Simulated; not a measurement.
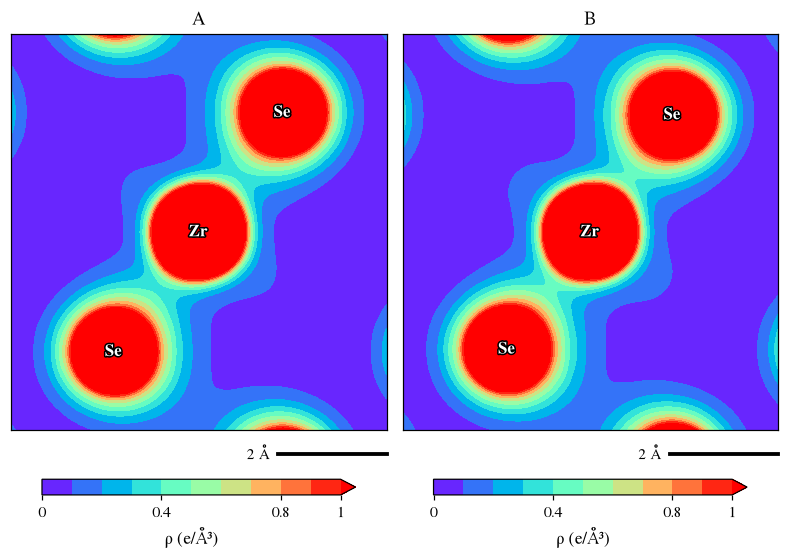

ZrSe2. The valence electron density of two cells that differ in size, on the (110) plane of each (indices in the axes of the calculation cell), at one length scale and on one colour scale: A has 26.3 Å³ an atom and B 24.8.

Computed with Kohn-Sham DFT of a periodic cell, PBE with D3(BJ), built-in PAW.

The larger cell:

```
Zr Se
1.0
     3.82315    0.00000    0.00000
    -1.91158    3.31095    0.00000
     0.00000    0.00000    6.23301
Zr Se
1 2
Cartesian
  0.0000 0.0000 0.0000
  1.9116 1.1036 4.6748
  0.0000 2.2073 1.5583
```

The smaller cell: a = 3.747 Å, b = 3.747 Å, c = 6.108 Å, α = 90.00°, β = 90.00°, γ = 120.00°.

What does the compression do to the bonding and the properties?

From the larger cell to the smaller, the shortest Zr–Se contact goes from 2.70 to 2.65 Å, and the density at its midpoint from 0.39 to 0.42 e/Å³; the pressure goes from −2.0 to 2.9 GPa; the Kohn–Sham gap goes from 0.43 eV to 0.36 eV.

Of two timed runs behind this (PBE+D3(BJ) single point; inputs of 3 atoms), the shorter took 2.8 s of wall time and the longer 3.1 s, on 2 threads of Arm Neoverse V2. The hosts were shared, so the times are rough. The program was a development build.
